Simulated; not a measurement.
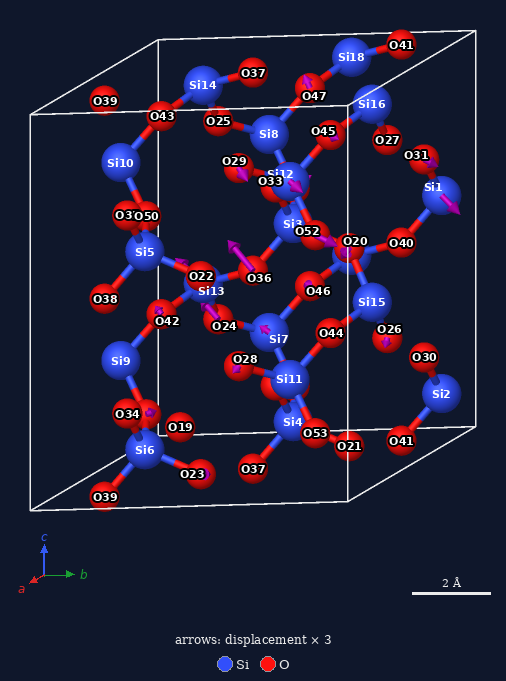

This is a relaxation of a defect cell of composition Si18O35. The starting structure is drawn; purple arrows show the displacements, 3 times their true length.

The picture is a ball-and-stick view of the cell of the calculation (origin shifted), seen slightly off an axis.

The calculation used DFT, PBE, plane-wave PAW, default files, scalar-relativistic, frozen cores. Set-up: plane-wave cutoff 420 eV; k-point mesh 3 × 3 × 2; occupations fermi dirac; smearing width 0.01 eV; no spin polarisation; potentials kind: paw, frozen_core: stored; atoms relaxed in a fixed cell; force threshold 0.02 eV/Å; at most 50 steps.

Question: What happened in the run?

Answer: After 7 geometry steps the energy has fallen by 1.403 eV per cell of the calculation. The largest force component goes from 2.9 to 0.0024 eV/Å. The largest move is that of an O atom, 0.38 Å roughly along [−2 −2 1]. Largest moves by element: O 0.38 Å, Si 0.36 Å. The cell stays as it was. Among the contacts that change: Si–Si 2.992 → 2.402 Å, O–Si 1.603 → 1.645 Å, O–Si 1.603 → 1.622 Å. New near contacts form: Si–Si (2.99 → 2.40 Å). Among the angles between lasting bonds that change: Si–O–Si 137.0° → 149.5°, O–Si–O 109.8° → 104.1°, O–Si–O 107.6° → 113.2°. Cost: 3.4 min on 4 threads of Intel(R) Xeon(R) Platinum 8375C CPU @ 2.90GHz (Ice Lake), on a shared host, peak memory 3.2 GiB.

Limits of the set-up: the periodic images lie only 8.3 Å apart, so the values are limited by the cell's size.
